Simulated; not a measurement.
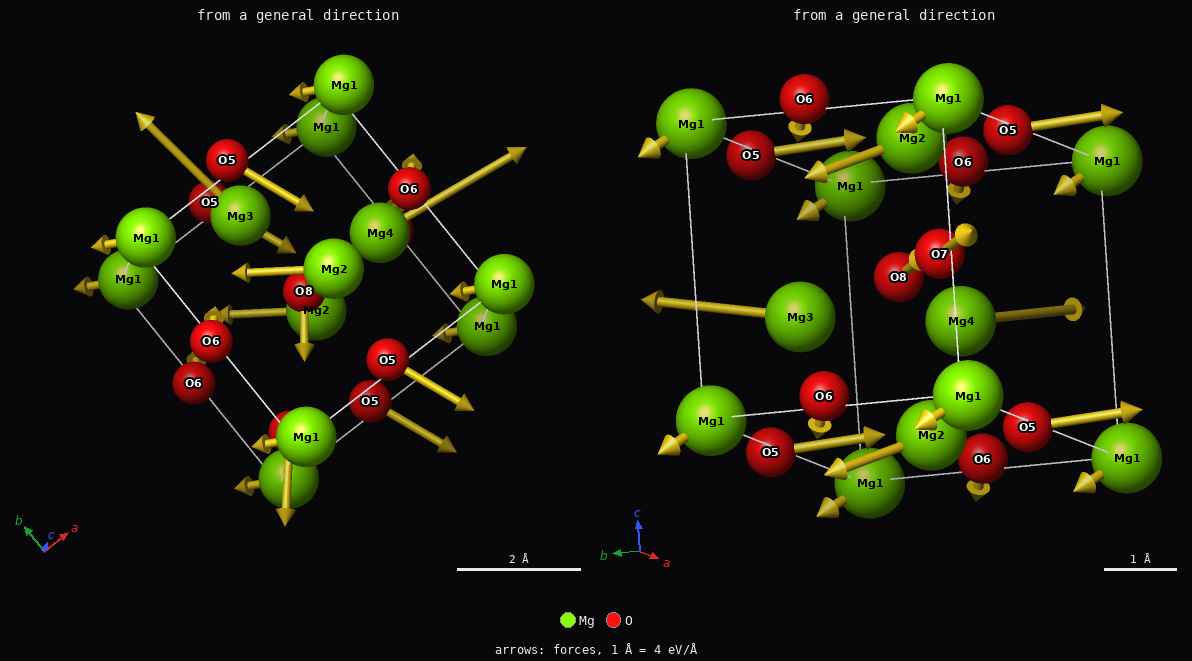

The image is a spheres-only drawing of a crystal, viewed from two general directions. Thin lines show the simulation cell, with boundary atoms drawn in all their periodic places. The arrows are the computed forces on the atoms.

System: MgO. Level of theory and settings: unnamed code, DFT PBE, scalar-relativistic, plane waves, PAW, a cutoff energy of 420 eV, a 6×6×6 k-point grid, Gaussian smearing of 0.05 eV, no spin polarisation.

### Is the structure at a minimum of the energy?

No. The atoms still feel forces of up to about 9.3 eV/Å, far above a usual threshold of 0.01 to 0.03 eV/Å.

### List the mean force on each species.

Mean magnitudes: about Mg 6.1 eV/Å, O 3.9 eV/Å.

Provenance: a measured structure from the Crystallography Open Database. The cell was then strained or its atoms displaced on purpose. It went into a calculation with the program.

Run time: the PBE single point behind this (8 atoms in its input) took 43 s on one thread of Arm Neoverse N1, with a peak memory of 0.45 GiB. The host was shared, so the time is rough. The program was a development build.
